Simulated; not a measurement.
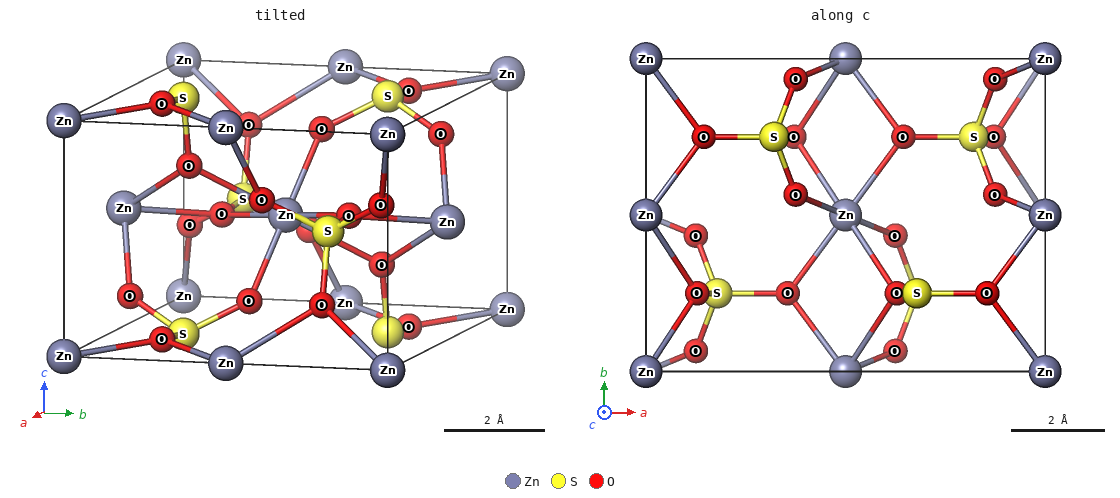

View slightly off an axis and along the c axis, drawn as a ball-and-stick model. Thin lines show the conventional unit cell, with boundary atoms drawn in all their periodic places.

Pairs joined by sticks: O–S up to 1.98 Å, O–Zn up to 2.44 Å (cut-off distances).

> What ratio of elements does the structure have?

ZnSO$_{4}$. The cell holds 4 Zn, 4 S, 16 O, counting shared atoms by their share.

> What kind of lattice is this?

Primitive orthorhombic.

> How is Zn coordinated?

Each Zn has six O in a distorted octahedral arrangement at about 2.0 to 2.3 Å.

> Which atoms are bonded to S?

Each S has four O in a tetrahedral arrangement at about 1.5 Å.

> How far does the bonding extend?

The bonds build a three-dimensional framework.

The initial geometry was a structure as deposited in the Crystallography Open Database. The atoms were relaxed in a fixed cell with DFT, PBE, plane-wave PAW, scalar-relativistic.

The run behind this (24 atoms in its input) took 1.7 min of wall time on one thread of Arm Neoverse V2. The command was `dft run input.yaml --threads 1 --pin off --max-ram 3072MiB --backend cpu --events-out ev --progress --plain --runs-dir out`. The host was shared, so the time is rough. The program was a development build.
